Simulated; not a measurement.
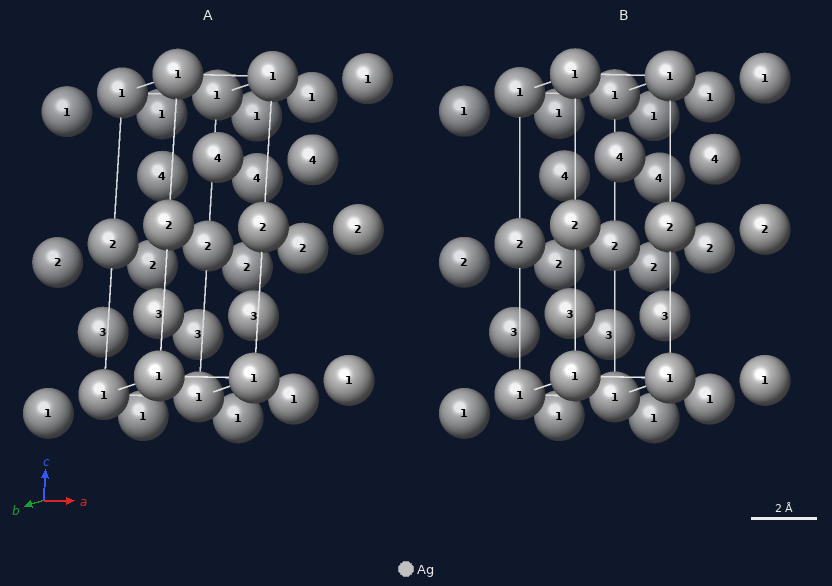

Two geometries of crystalline Ag (set up in P6_3/mmc): one is the relaxed structure, the other was perturbed away from it. A spheres-only model of the cell of the calculation, repeated 2 × 2 × 1 with one cell outlined, seen from a free direction.

These are results of DFT PBE, scalar-relativistic, plane waves, PAW, not measurements. Set-up: plane-wave cutoff 420 eV; k-point mesh 24 × 24 × 6; occupations gaussian; smearing width 0.1 eV; no spin polarisation.

**Which is the distorted one, and what does the distortion cost?**

Structure A is the perturbed one. Shear of c along a, +6.0 %, is applied. The cell is then held and the atoms relaxed. Energy change: +4.7 meV per atom. Pressure: −0.1 GPa before, 0.1 GPa after. The principal stresses (compression positive) are 1.6 GPa along [3 0 −1], −0.1 GPa along [1 2 0], −1.2 GPa roughly along [3 0 1]. Both are metals. The drawn cell changes at constant volume: a = b unchanged at 2.934 Å, c 9.583 → 9.600 Å (+0.2 %), α 90.0° → 91.7°, β 90.0° → 86.6°. The largest moves relative to the cell, 0.024 Å, are those of Ag3 and Ag4. Ag3 goes along [−1 −2 0]. Some distances before and after: Ag–Ag 2.934 → 2.872 to 3.015 Å. The space group (tolerance 0.01 Å) goes from P6_3/mmc (No. 194) to C2/c (No. 15).

Wall time of the runs with 4 atoms in the input, where recorded: PBE single point, 18 s; PBE relaxation, 2.9 min. They ran on one thread of Intel Xeon Platinum 8488C (Sapphire Rapids). Launch command: `dft run input.yaml --threads 1 --pin off --max-ram 2560MiB --backend cpu --events-out ev --progress --plain --runs-dir out`. This isn't a like-for-like benchmark. The hosts were shared with other jobs. The program was a development build.
